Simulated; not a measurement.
**Nudged elastic band of NiSi32 (part 1 of 3)**

NiSi32 (defect cell, 33 atoms in the cell), computed with DFT PBE, scalar-relativistic, plane waves, PAW, no spin polarisation.

The structure derives from an entry of the Crystallography Open Database.

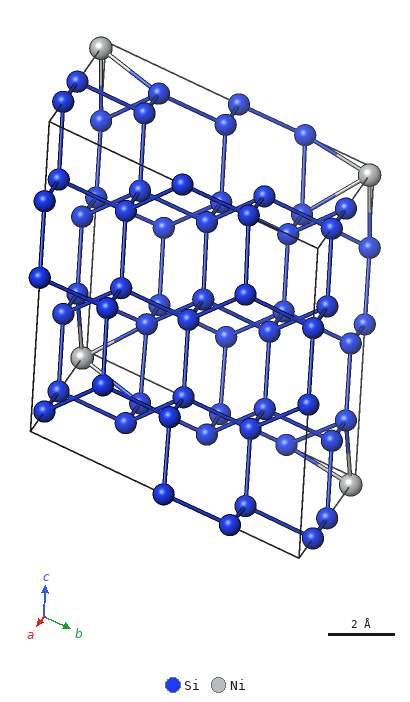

Figure 1. The structure as given in the input (ball-and-stick view of the cell of the calculation, seen slightly off an axis).

Results in brief:

- outcome: converged
- highest image above the start: 0.015 eV
- highest image above the end: 0.015 eV
- electrons treated: 146
- hardware: 4 threads of Intel Xeon @ 2.70GHz, 189 GiB of memory available, shared host
- wall time: 3.2 min (CPU time 8.7 min)
- peak memory: 3 GiB

Notes:

The order of the saddle point was not checked.

The input:
```yaml
crystal:
  lattice:
    - [-5.4696767048, 5.4696767048, -5.4696767048]
    - [5.4696767048, 5.4696767048, 5.4696767048]
    - [5.4696767048, -5.4696767048, -5.4696767048]
  atoms:
    - { symbol: Si, position: [0.2515539211, 0.7499481107, 0.7499472445] }
    - { symbol: Si, position: [-0.0045052674, 1.03338e-05, 0.7418794094] }
    - { symbol: Si, position: [0.4987421177, 0.7501307239, 0.4991076765] }
    - { symbol: Si, position: [0.748610046, 0.2498710327, 0.7489804189] }
    - { symbol: Si, position: [0.2500817563, -3.9298e-06, 0.4991590376] }
    - { symbol: Si, position: [0.4987398307, 0.4991048804, 0.750132262] }
    - { symbol: Si, position: [-0.0003694818, 0.2510176256, 0.5008892535] }
    - { symbol: Si, position: [0.7486085593, 0.748976295, 0.2498708247] }
    - { symbol: Si, position: [0.5016036063, 2.4988e-06, 0.2500504428] }
    - { symbol: Si, position: [0.7509256806, 0.5008398387, 0.5008415547] }
    - { symbol: Si, position: [-0.0045000503, 0.7418822964, 6.1932e-06] }
    - { symbol: Si, position: [0.253618662, 0.2581347939, 0.2581314645] }
    - { symbol: Si, position: [-0.0003709883, 0.5008873903, 0.2510190834] }
    - { symbol: Si, position: [0.7527334386, -9.5219e-06, -5.5051e-06] }
    - { symbol: Si, position: [0.5016015817, 0.2500471195, 1.154e-06] }
    - { symbol: Si, position: [0.2500819286, 0.4991593098, -1.4665e-06] }
    - { symbol: Si, position: [0.2497927391, 0.4998773505, 0.7501280446] }
    - { symbol: Si, position: [0.0017245208, 0.7486668698, 0.748663317] }
    - { symbol: Si, position: [0.5042634581, 0.5039244, 0.5039263411] }
    - { symbol: Si, position: [0.7480183658, 1.1862e-06, 0.7478946074] }
    - { symbol: Si, position: [0.2497940143, 0.7501254878, 0.4998763891] }
    - { symbol: Si, position: [0.4996621155, 0.2498660957, 0.7497515074] }
    - { symbol: Si, position: [0.0003404037, -1.1862e-06, 0.4960820864] }
    - { symbol: Si, position: [0.7499146358, 0.5001184372, 0.2502499107] }
    - { symbol: Si, position: [0.4996626407, 0.7497509514, 0.2498682109] }
    - { symbol: Si, position: [0.7499182437, 0.2502499831, 0.5001228745] }
    - { symbol: Si, position: [0.0003419662, 0.4960844781, 1.8731e-06] }
    - { symbol: Si, position: [0.2530608762, 1.332e-06, 0.2513440085] }
    - { symbol: Si, position: [0.0001137732, 0.2520980542, 0.252099366] }
    - { symbol: Si, position: [0.7480209423, 0.7478878653, 1.4418e-06] }
    - { symbol: Si, position: [0.5014512437, -1.5843e-06, -1.154e-06] }
    - { symbol: Si, position: [0.2530585015, 0.2513435769, -1.7063e-06] }
    - { symbol: Ni, position: [0.0846232956, 1.59788e-05, 1.10488e-05] }
basis:
  ecutwfc: 420
  xc_grid: 2
kpoints:
  mp_grid: { grid: [2, 2, 2], shift: [0.5, 0.5, 0.5] }
hamiltonian:
  xc: pbe
scf:
  occupations: { method: gaussian, width: 0.02 }
output:
  forces: true
neb:
  images: 5
  f_tol: 0.05
  max_iterations: 70
  order_check: false
  final_atoms:
    - { symbol: Si, position: [0.249866923, 0.7478878653, 0.7478864235] }
    - { symbol: Si, position: [-0.0030595442, 1.332e-06, 0.7486573235] }
    - { symbol: Si, position: [0.5000883108, 0.7497509514, 0.4998827405] }
    - { symbol: Si, position: [0.7503317394, 0.2502499831, 0.7501271087] }
    - { symbol: Si, position: [0.2496584101, -1.1862e-06, 0.5039167273] }
    - { symbol: Si, position: [0.5000846113, 0.4998773505, 0.7497493058] }
    - { symbol: Si, position: [0.0002039803, 0.2498660957, 0.5001145883] }
    - { symbol: Si, position: [0.7503314735, 0.7501254878, 0.2502490987] }
    - { symbol: Si, position: [0.5019828204, 1.1862e-06, 0.2521065788] }
    - { symbol: Si, position: [0.7457425119, 0.4960844781, 0.496082605] }
    - { symbol: Si, position: [-0.003057651, 0.7486668698, 3.5528e-06] }
    - { symbol: Si, position: [0.2482850753, 0.2513435769, 0.2513452832] }
    - { symbol: Si, position: [0.0002038014, 0.5001184372, 0.2498685265] }
    - { symbol: Si, position: [0.7485471719, -1.5843e-06, -4.304e-07] }
    - { symbol: Si, position: [0.5019842811, 0.2520980542, -1.3117e-06] }
    - { symbol: Si, position: [0.249660942, 0.5039244, -1.9411e-06] }
    - { symbol: Si, position: [0.2503650497, 0.4991048804, 0.7489726185] }
    - { symbol: Si, position: [-0.0036176533, 0.7418822964, 0.7418761032] }
    - { symbol: Si, position: [0.4990773812, 0.4991593098, 0.4991607763] }
    - { symbol: Si, position: [0.7483988924, 2.4988e-06, 0.7499520559] }
    - { symbol: Si, position: [0.2503677358, 0.748976295, 0.4991054704] }
    - { symbol: Si, position: [0.5013871073, 0.2510176256, 0.750128372] }
    - { symbol: Si, position: [-8.56861e-05, -3.9298e-06, 0.5008370325] }
    - { symbol: Si, position: [0.7512583785, 0.5008873903, 0.2498683068] }
    - { symbol: Si, position: [0.5013886062, 0.7501307239, 0.2510230474] }
    - { symbol: Si, position: [0.7512609867, 0.2498710327, 0.5008906138] }
    - { symbol: Si, position: [-8.58419e-05, 0.5008398387, -1.716e-06] }
    - { symbol: Si, position: [0.2545156012, 1.03338e-05, 0.2581309244] }
    - { symbol: Si, position: [-0.0015544622, 0.2500471195, 0.2500459656] }
    - { symbol: Si, position: [0.7483941897, 0.7499481107, 8.663e-07] }
    - { symbol: Si, position: [0.4972570395, -9.5219e-06, -4.0168e-06] }
    - { symbol: Si, position: [0.2545161319, 0.2581347939, 3.3294e-06] }
    - { symbol: Ni, position: [0.1653926832, 1.59788e-05, 4.9299e-06] }
```

Launched with:
```bash
dft run input.yaml --threads 4 --pin off --max-ram 10240MiB --backend cpu --events-out ev --progress --plain --runs-dir out
```

The program's output:
```
Warning: neb: disabling space-group detection — the band's intermediate images generally break the endpoint symmetry, so no spatial operation reduces the k-mesh or symmetrises the density, except that a semilocal band can use its path's symmetry ahead of convergence; time reversal is kept, so that k and −k are solved as one point where they differ and the mesh holds both, and exact exchange and, on two spinor components, a DFT+U term hold to it where the run has them: on two components no moment then forms, and a state that bears one, which a typed moment (crystal.atoms[].spin; refused beside efield: under a hybrid functional) reaches, can lie lower, under hf by electronvolts; crystal.symmetry.detect: false (a key that needs symmetry detection or time reversal refuses this as the deck is read) with time_reversal: false beside it drops time reversal too
Engine: dft, x86_64-unknown-linux-gnu
Pseudopotentials: kind: paw
Pseudopotential: Si, paw, valence charge 4, recommended cutoff 420 eV (normal), Si.paw
Pseudopotential: Ni, paw, valence charge 18, recommended cutoff 420 eV (normal), Ni.paw
Functional definition: PBE
  parameter kappa = 0.804
  parameter beta = 0.06672455060314922
  exchange = pbe_x(kappa = kappa, mu = beta*pi^2/3)
  correlation = pbe_c(beta = beta)
parallel-image band execution: 4 concurrent image workers
NEB image 0
Crystal: 33 atoms, lattice volume = 654.553 Å³
Basis set: ecut = 420 eV, 12839 PW (Γ), exchange–correlation on 128×128×128 points (8 copies of the dense FFT grid, shifted against one another)
Bands: 106, of which v1, the nominal top of the filled ones, is band 73 counted from 1 (72 counted from 0)
Symmetry: 1 space group operations
k-points: 4 of 8 (time reversal used)
Non-local potential: Si, projectors of the file, l = 0: 2, l = 1: 2, l = 2: 2
Non-local potential: Ni, projectors of the file, l = 0: 3, l = 1: 2, l = 2: 3, l = 3: 1
PAW form: soft (Blöchl's): semilocal exchange-correlation on the pseudo side does not see the compensation charge
PAW one-centre angular grid: Si, 110 points (default); XC on 64 Gauss nodes
PAW one-centre angular grid: Ni, 590 points (default); XC on 64 Gauss nodes
Initial density: superposition of atomic densities (neutral atoms: chi_scale 0, normalization atom), corrected by the library's trained network
Initial wavefunctions: pseudopotential atomic-orbital guess
Functional: x = pbe(κ = 0.804, μ = 0.2195149727645171), c = pbe(β = 0.06672455060314922)
SCF iter   1: F=—  HF=-26184.969230 eV  |F-HF|=—  |Δ(HF+E_count)|=         —  Δρ=5.11e-3  dr2=2.04e-1  ethr=1.77e-3  ⟨swp⟩=6.2  Hψ=1957  notcnv=0  defer=60
preconditioner: auto → Resta (q_TF=auto, 2.125 Å⁻¹)  ε∞=5.9  [insulator: Δε(μ)=0.917 eV  Ē_g=7.664 eV  σ=0.020 eV  W_gap=1.00  n_scr=86 (ndim 8)  ℏωp=17.0 eV  f_vac=0.000  D(μ)=0.00/eV (n_scr^D=0)  ε∞_Penn≈5.9]
SCF iter   2: F=—  HF=-26184.953106 eV  |F-HF|=—  |Δ(HF+E_count)|=   1.61e-2  Δρ=1.54e-3  dr2=2.86e-2  ethr=1.39e-4  ⟨swp⟩=2.5  Hψ=539  notcnv=0  defer=101
SCF iter   3: F=—  HF=-26184.947896 eV  |F-HF|=—  |Δ(HF+E_count)|=   5.21e-3  Δρ=1.09e-3  dr2=7.81e-3  ethr=1.96e-5  ⟨swp⟩=2.0  Hψ=630  notcnv=0  defer=103
SCF iter   4: F=—  HF=-26184.946945 eV  |F-HF|=—  |Δ(HF+E_count)|=   9.51e-4  Δρ=1.79e-4  dr2=2.40e-4  ethr=5.35e-6  ⟨swp⟩=2.0  Hψ=458  notcnv=0  defer=103
SCF iter   5: F=—  HF=-26184.946984 eV  |F-HF|=—  |Δ(HF+E_count)|=   3.90e-5  Δρ=6.29e-5  dr2=2.25e-5  ethr=1.65e-7  ⟨swp⟩=2.0  Hψ=539  notcnv=0  defer=103
SCF iter   6: F=—  HF=-26184.946693 eV  |F-HF|=—  |Δ(HF+E_count)|=   2.90e-4  Δρ=8.80e-6  dr2=7.63e-7  ethr=1.54e-8  ⟨swp⟩=2.0  Hψ=673  notcnv=0  defer=103
SCF iter   7: F=-26184.946694 eV  HF=-26184.946694 eV  |F-HF|=2.04e-8  |Δ(HF+E_count)|=   4.57e-7  Δρ=4.17e-6  dr2=9.22e-8  ethr=6.85e-11  ⟨swp⟩=5.0  Hψ=1395  notcnv=0
SCF 1 converged in 7 iterations: F = -26184.946694 eV  dr2 = 9.22e-8
  greatest PAW one-centre occupation: 1.001 electrons in one spin orbital (limit 2), on the Ni atom at site 32 (counted from 0), in its partial waves of l = 1
NSCF: frozen V_eff on 4 k-points
NEB image 6
SCF iter   1: F=—  HF=-26184.969303 eV  |F-HF|=—  |Δ(HF+E_count)|=         —  Δρ=5.11e-3  dr2=2.03e-1  ethr=1.77e-3  ⟨swp⟩=6.0  Hψ=1910  notcnv=0  defer=60
preconditioner: auto → Resta (q_TF=auto, 2.125 Å⁻¹)  ε∞=5.9  [insulator: Δε(μ)=0.917 eV  Ē_g=7.665 eV  σ=0.020 eV  W_gap=1.00  n_scr=86 (ndim 8)  ℏωp=17.0 eV  f_vac=0.000  D(μ)=0.00/eV (n_scr^D=0)  ε∞_Penn≈5.9]
SCF iter   2: F=—  HF=-26184.953101 eV  |F-HF|=—  |Δ(HF+E_count)|=   1.62e-2  Δρ=1.54e-3  dr2=2.87e-2  ethr=1.39e-4  ⟨swp⟩=2.0  Hψ=543  notcnv=0  defer=102
SCF iter   3: F=—  HF=-26184.947874 eV  |F-HF|=—  |Δ(HF+E_count)|=   5.23e-3  Δρ=1.09e-3  dr2=7.83e-3  ethr=1.96e-5  ⟨swp⟩=2.0  Hψ=630  notcnv=0  defer=103
SCF iter   4: F=—  HF=-26184.946931 eV  |F-HF|=—  |Δ(HF+E_count)|=   9.43e-4  Δρ=1.79e-4  dr2=2.40e-4  ethr=5.36e-6  ⟨swp⟩=2.0  Hψ=458  notcnv=0  defer=103
SCF iter   5: F=—  HF=-26184.946979 eV  |F-HF|=—  |Δ(HF+E_count)|=   4.77e-5  Δρ=6.32e-5  dr2=2.26e-5  ethr=1.64e-7  ⟨swp⟩=2.0  Hψ=539  notcnv=0  defer=103
SCF iter   6: F=—  HF=-26184.946693 eV  |F-HF|=—  |Δ(HF+E_count)|=   2.86e-4  Δρ=8.64e-6  dr2=7.54e-7  ethr=1.55e-8  ⟨swp⟩=2.0  Hψ=673  notcnv=0  defer=103
SCF iter   7: F=-26184.946694 eV  HF=-26184.946694 eV  |F-HF|=2.21e-8  |Δ(HF+E_count)|=   4.54e-7  Δρ=4.21e-6  dr2=9.38e-8  ethr=6.85e-11  ⟨swp⟩=5.0  Hψ=1402  notcnv=0
SCF 2 converged in 7 iterations: F = -26184.946694 eV  dr2 = 9.38e-8
[... from here on the iterations of each SCF are left out, up to the last one ...]
NSCF: frozen V_eff on 4 k-points
NEB end point (image 0): max|allowed force component| = 2.538e-3 eV/Å (the criterion of neb.relax_end_points is 1.000e-2)
NEB end point (image 6): max|allowed force component| = 2.538e-3 eV/Å (the criterion of neb.relax_end_points is 1.000e-2)
NEB image 1
preconditioner: auto → Resta (q_TF=auto, 2.125 Å⁻¹)  ε∞=5.9  [insulator: Δε(μ)=0.899 eV  Ē_g=7.669 eV  σ=0.020 eV  W_gap=1.00  n_scr=86 (ndim 8)  ℏωp=17.0 eV  f_vac=0.000  D(μ)=0.00/eV (n_scr^D=0)  ε∞_Penn≈5.9]
SCF 3 converged in 7 iterations: F = -26184.940574 eV  dr2 = 7.07e-8
NEB image 2
preconditioner: auto → Resta (q_TF=auto, 2.125 Å⁻¹)  ε∞=5.9  [insulator: Δε(μ)=0.886 eV  Ē_g=7.671 eV  σ=0.020 eV  W_gap=1.00  n_scr=86 (ndim 8)  ℏωp=17.0 eV  f_vac=0.000  D(μ)=0.00/eV (n_scr^D=0)  ε∞_Penn≈5.9]
SCF 4 converged in 7 iterations: F = -26184.929876 eV  dr2 = 6.21e-8
NEB image 3
preconditioner: auto → Resta (q_TF=auto, 2.125 Å⁻¹)  ε∞=5.9  [insulator: Δε(μ)=0.882 eV  Ē_g=7.672 eV  σ=0.020 eV  W_gap=1.00  n_scr=86 (ndim 8)  ℏωp=17.0 eV  f_vac=0.000  D(μ)=0.00/eV (n_scr^D=0)  ε∞_Penn≈5.9]
SCF 5 converged in 7 iterations: F = -26184.924819 eV  dr2 = 5.02e-8
NEB image 4
preconditioner: auto → Resta (q_TF=auto, 2.125 Å⁻¹)  ε∞=5.9  [insulator: Δε(μ)=0.886 eV  Ē_g=7.670 eV  σ=0.020 eV  W_gap=1.00  n_scr=86 (ndim 8)  ℏωp=17.0 eV  f_vac=0.000  D(μ)=0.00/eV (n_scr^D=0)  ε∞_Penn≈5.9]
SCF 6 converged in 7 iterations: F = -26184.929876 eV  dr2 = 6.09e-8
NEB image 5
preconditioner: auto → Resta (q_TF=auto, 2.125 Å⁻¹)  ε∞=5.9  [insulator: Δε(μ)=0.899 eV  Ē_g=7.668 eV  σ=0.020 eV  W_gap=1.00  n_scr=86 (ndim 8)  ℏωp=17.0 eV  f_vac=0.000  D(μ)=0.00/eV (n_scr^D=0)  ε∞_Penn≈5.9]
SCF 7 converged in 7 iterations: F = -26184.940574 eV  dr2 = 7.07e-8
NEB iter   1: max|band force component| = 1.861e-1 eV/Å  barrier→ = 0.0219 eV  barrier← = 0.0219 eV  CI = image 3  Δτ_max = 0.0072 Å  (49 SCF iters)
NEB image 1
Initial density: handed on by an earlier stage of this run
Initial wavefunctions: those handed on with the density
preconditioner: auto → Resta (q_TF=auto, 2.125 Å⁻¹)  ε∞=6.0  [insulator: Δε(μ)=0.809 eV  Ē_g=7.656 eV  σ=0.020 eV  W_gap=1.00  n_scr=86 (ndim 8)  ℏωp=17.0 eV  f_vac=0.000  D(μ)=0.00/eV (n_scr^D=0)  ε∞_Penn≈6.0]
SCF 8 converged in 6 iterations: F = -26184.942198 eV  dr2 = 9.18e-10
NEB image 2
preconditioner: auto → Resta (q_TF=auto, 2.125 Å⁻¹)  ε∞=6.0  [insulator: Δε(μ)=0.791 eV  Ē_g=7.657 eV  σ=0.020 eV  W_gap=1.00  n_scr=86 (ndim 8)  ℏωp=17.0 eV  f_vac=0.000  D(μ)=0.00/eV (n_scr^D=0)  ε∞_Penn≈6.0]
SCF 9 converged in 6 iterations: F = -26184.934223 eV  dr2 = 1.43e-8
NEB image 3
preconditioner: auto → Resta (q_TF=auto, 2.125 Å⁻¹)  ε∞=6.0  [insulator: Δε(μ)=0.785 eV  Ē_g=7.658 eV  σ=0.020 eV  W_gap=1.00  n_scr=86 (ndim 8)  ℏωp=17.0 eV  f_vac=0.000  D(μ)=0.00/eV (n_scr^D=0)  ε∞_Penn≈6.0]
SCF 10 converged in 6 iterations: F = -26184.930404 eV  dr2 = 1.67e-8
NEB image 4
SCF 11 converged in 6 iterations: F = -26184.934223 eV  dr2 = 1.43e-8
NEB image 5
SCF 12 converged in 6 iterations: F = -26184.942198 eV  dr2 = 9.14e-10
NEB iter   2: max|band force component| = 7.029e-2 eV/Å  barrier→ = 0.0163 eV  barrier← = 0.0163 eV  CI = image 3  Δτ_max = 0.0043 Å  (30 SCF iters)
NEB image 1
preconditioner: auto → Resta (q_TF=auto, 2.125 Å⁻¹)  ε∞=6.0  [insulator: Δε(μ)=0.808 eV  Ē_g=7.655 eV  σ=0.020 eV  W_gap=1.00  n_scr=86 (ndim 8)  ℏωp=17.0 eV  f_vac=0.000  D(μ)=0.00/eV (n_scr^D=0)  ε∞_Penn≈6.0]
SCF 13 converged in 6 iterations: F = -26184.942450 eV  dr2 = 3.52e-10
NEB image 2
preconditioner: auto → Resta (q_TF=auto, 2.125 Å⁻¹)  ε∞=6.0  [insulator: Δε(μ)=0.789 eV  Ē_g=7.656 eV  σ=0.020 eV  W_gap=1.00  n_scr=86 (ndim 8)  ℏωp=17.0 eV  f_vac=0.000  D(μ)=0.00/eV (n_scr^D=0)  ε∞_Penn≈6.0]
SCF 14 converged in 6 iterations: F = -26184.934936 eV  dr2 = 1.01e-9
NEB image 3
preconditioner: auto → Resta (q_TF=auto, 2.125 Å⁻¹)  ε∞=6.0  [insulator: Δε(μ)=0.783 eV  Ē_g=7.656 eV  σ=0.020 eV  W_gap=1.00  n_scr=86 (ndim 8)  ℏωp=17.0 eV  f_vac=0.000  D(μ)=0.00/eV (n_scr^D=0)  ε∞_Penn≈6.0]
SCF 15 converged in 6 iterations: F = -26184.931327 eV  dr2 = 1.25e-9
NEB image 4
SCF 16 converged in 6 iterations: F = -26184.934936 eV  dr2 = 1.00e-9
```
